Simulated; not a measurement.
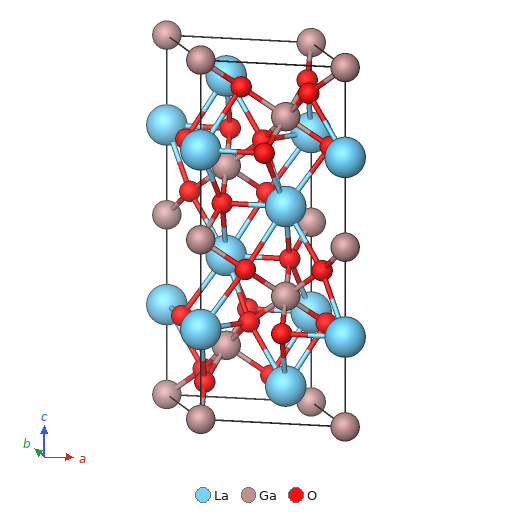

System: LaGaO₃, space group R-3c (No. 167). The picture shows the conventional cell.

Structure:
```xyz
10
Lattice="2.7653 1.5966 4.4506 -2.7653 1.5966 4.4506 0.0000 -3.1931 4.4506" Properties=species:S:1:pos:R:3 pbc="T T T"
La    0.0000    0.0000    3.3380
La    0.0000    0.0000   10.0140
Ga    0.0000    0.0000    0.0000
Ga    0.0000    0.0000    6.6760
O     0.3363    1.5966    7.7886
O    -1.5508   -0.5070    7.7886
O     1.2145   -1.0895    7.7886
O    -0.3363   -1.5966    5.5633
O     1.5508    0.5070    5.5633
O    -1.2145    1.0895    5.5633
```

How it was computed, with an electronic-structure code: plane-wave density functional theory, PAW datasets, Gaussian smearing 0.05 eV: equation of state, the given cell scaled in volume with shape and atoms relaxed at each volume (as far as symmetry leaves them free); third-order Birch-Murnaghan fit. Level: r2SCAN, no spin polarisation.

PAW set soft_2; wave cutoff 500 eV; k mesh 4×4×4.

V(given) is 11.79 Å³/atom.

Predict the energy above the given cell against V/V(given). The V/V(given) takes the values 0.96, 0.98, 1.00, 1.02, 1.04, 1.07.

A third-order Birch–Murnaghan fit gives V0 = 11.79 Å³/atom, B0 = 187 GPa and B′ = 4.6. The energy above the given cell is 11.89 meV/atom at V/V(given) 0.96 and 29.74 meV/atom at 1.07; the lowest computed point is at V/V(given) 1.00 (0.00 meV/atom).

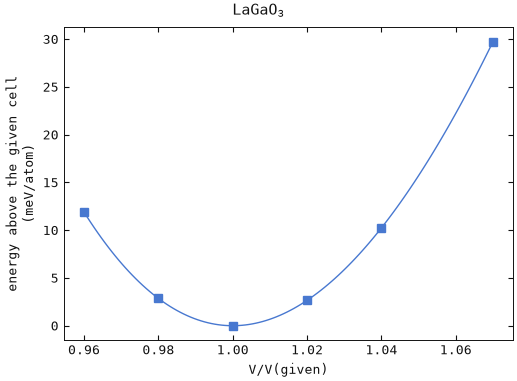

Wall time of the runs with 10 atoms in the input, where recorded: r2SCAN single point, 8 s; r2SCAN fixed-volume relaxation (5 runs), 7 to 9.5 s each. They ran on 4 threads of Intel Xeon 6975P-C (Granite Rapids). Launch command: `dft run input.yaml --threads 4 --pin off --max-ram 8192MiB --backend cpu --events-out ev --progress --plain --runs-dir out`. This isn't a like-for-like benchmark. The hosts were shared with other jobs. The program was a development build.
